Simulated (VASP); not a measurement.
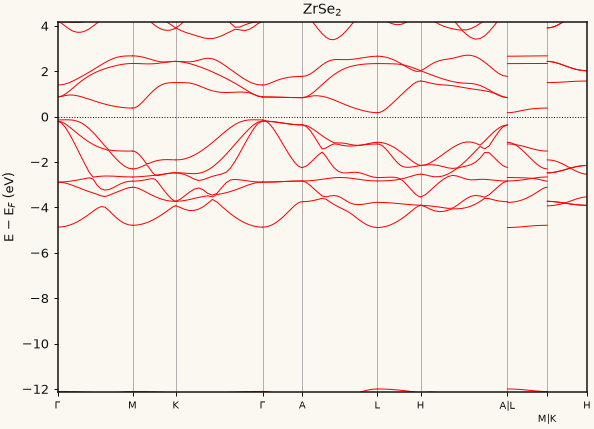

Band structure. Energies are counted from the Fermi level.

Which Bravais lattice do the labels of the path belong to?

Answer. A hexagonal (primitive) lattice: the path Γ–M–K–Γ–A–L–H–A|L–M|K–H runs through the special points of its Brillouin zone.

The material is CdI2-type ZrSe2, space group P-3m1 (No. 164), 3 atoms in the cell; a = 3.798 Å, c = 6.192 Å (hexagonal axes).

Level of theory: PBEsol, VASP PAW PBE potentials, release 64 (Zr_sv, Se), no spin polarisation, no spin-orbit coupling, 8×8×6 k mesh, 520 eV cutoff; code VASP 6.6.1.

Is there a gap? Give its size, its kind and where the band edges lie.

Answer. A semiconductor. The gap along this path is 0.31 eV and indirect, from the valence-band top between K and Γ to the conduction-band bottom at L; the smallest direct gap is 1.01 eV, at Γ. At Γ the top valence band lies only 0.01 eV lower.

What are the direct gaps at L, A and M?

Answer. The direct gaps are 1.30 eV at L, 1.20 eV at A and 1.90 eV at M.

The PAW data sets were made with another functional. Spin-orbit coupling is left out, which matters for Se. LDA, GGA and most meta-GGA functionals understate gaps.

The PBEsol band structure behind this (3 atoms in its input) took 2.4 min on one MPI rank of Intel Xeon Platinum 8488C (Sapphire Rapids). Launch command: `mpirun -np 1 vasp_std > vasp.out`. The host was shared, so the time is rough.
